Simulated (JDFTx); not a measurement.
**Energy of TiNi along an even scaling of the cell**

System: TiNi (Pm-3m, 2 atoms in the cell).
Method: Kohn-Sham DFT of a periodic cell, PBEsol, PseudoDojo-SR-PBEsol-0.4.1-standard, spin-polarised (JDFTx 1.7.0 (patched build)).

The 7 runs differ only in the geometry, by an even scaling of the cell at fixed fractional positions. The structure derives from a Materials Project entry.

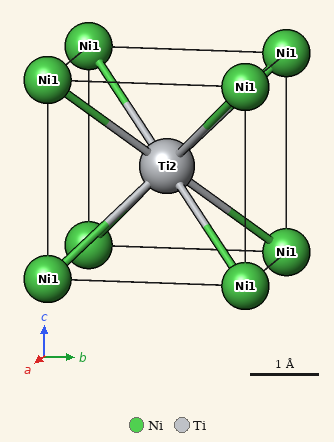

Figure 1. The structure of run 4 (ball-and-stick view of the cell of the calculation, seen slightly off an axis; atoms are numbered from 1 in the order of the input). An atom can appear more than once, as a periodic image.

**Input of run 4**
```
lattice \
    5.6466266280     0.0000000000     0.0000000000 \
    0.0000000000     5.6466266280     0.0000000000 \
    0.0000000000     0.0000000000     5.6466266280
coords-type Lattice
ion Ni     0.0000000000     0.0000000000     0.0000000000 1
ion Ti     0.5000000000     0.5000000000     0.5000000000 1

ion-species pseudo/Ni.upf
ion-species pseudo/Ti.upf
elec-cutoff 49 392
elec-ex-corr gga-PBEsol
kpoint-folding 9 9 9
elec-smearing Fermi 0.0018374661
elec-n-bands 23
spintype z-spin
initial-magnetic-moments Ni 1 Ti 1
elec-initial-magnetization 2 no
electronic-SCF nIterations 100 energyDiffThreshold 1e-09
electronic-minimize nIterations 30 energyDiffThreshold 1e-7
forces-output-coords Cartesian

dump-name run.$VAR
dump End Ecomponents EigStats BandEigs Kpoints Forces Stress ElecDensity Dtot
```

Command:
```bash
jdftx -c 1 -i TiNi.in -o TiNi.out
```

Lattice vectors (Å) and fractional positions of run 4:
```
   2.988066    0.000000    0.000000
   0.000000    2.988066    0.000000
   0.000000    0.000000    2.988066
Ni  0.000000  0.000000  0.000000
Ti  0.500000  0.500000  0.500000
```

Run 3 differs from it as follows:
```diff
-    5.6466266280     0.0000000000     0.0000000000 \
-    0.0000000000     5.6466266280     0.0000000000 \
-    0.0000000000     0.0000000000     5.6466266280
+    5.6087286630     0.0000000000     0.0000000000 \
+    0.0000000000     5.6087286630     0.0000000000 \
+    0.0000000000     0.0000000000     5.6087286630
```

**Results, with one run withheld**

| run | volume per atom (Å³) | free energy per atom, from the lowest run given (meV) | pressure (GPa) |
| --- | --- | --- | --- |
| 1 | 12.539 | 11.87 | 8.40 |
| 2 | 12.806 | 1.44 | 4.15 |
| 3 | 13.073 | ? | ? |
| 4 | 13.340 | 0.00 | −3.08 |
| 5 | 13.606 | 7.71 | −6.17 |
| 6 | 13.873 | 20.28 | −8.93 |
| 7 | 14.140 | 37.23 | −11.42 |

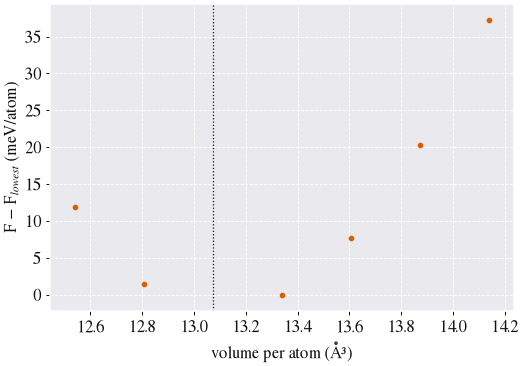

Figure 2. Free energy per atom of the runs given; the dotted line marks run 3.

Fit the runs given and predict run 3.

A cubic polynomial in V^(−2/3) (the Birch–Murnaghan form), fitted to the 6 runs given, misses them by at most 0.01 meV per atom. With x = V^(−2/3) − 0.17757 Å⁻², it reads F = 0.50127 − 2368.8 x + 4.9585e+05 x² + 3.6882e+05 x³ (meV per atom). At run 3 it gives −2.29 meV per atom, and the run itself gives −2.29. The slope of the fit gives a pressure −dF/dV of 0.36 GPa there, and the run prints 0.35 GPa. The fit has its minimum at 13.100 Å³ per atom, where V d²F/dV² gives 175 GPa: the bulk modulus at this level, since symmetry fixes the shape and the positions.

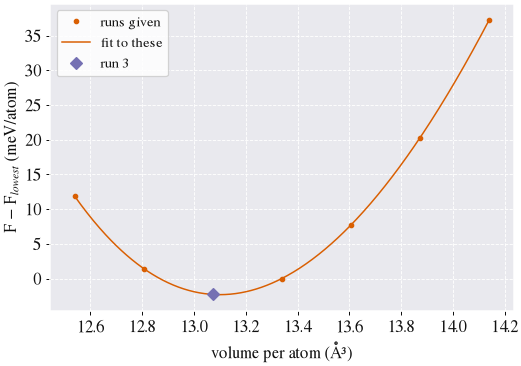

Figure 3. The fit and the withheld run.

**Some lines of the output (run 3)**
```
[...]
unit cell volume = 176.438
     Etot =     -222.3942139389620252
        F =     -222.3952691992655843
	HOMO-LUMO gap: +0.001674
	Optical gap  : +0.002925 at state 52 ( [ +0.111111 +0.111111 +0.333333 ] spin -1 )
```

Time and hardware: 7 timed runs behind this (PBEsol equation of state; inputs of 2 atoms) needed 4.7 to 7.2 min of wall time each (median 5.2 min), on one thread of Arm Neoverse V1. The hosts were shared with other jobs.
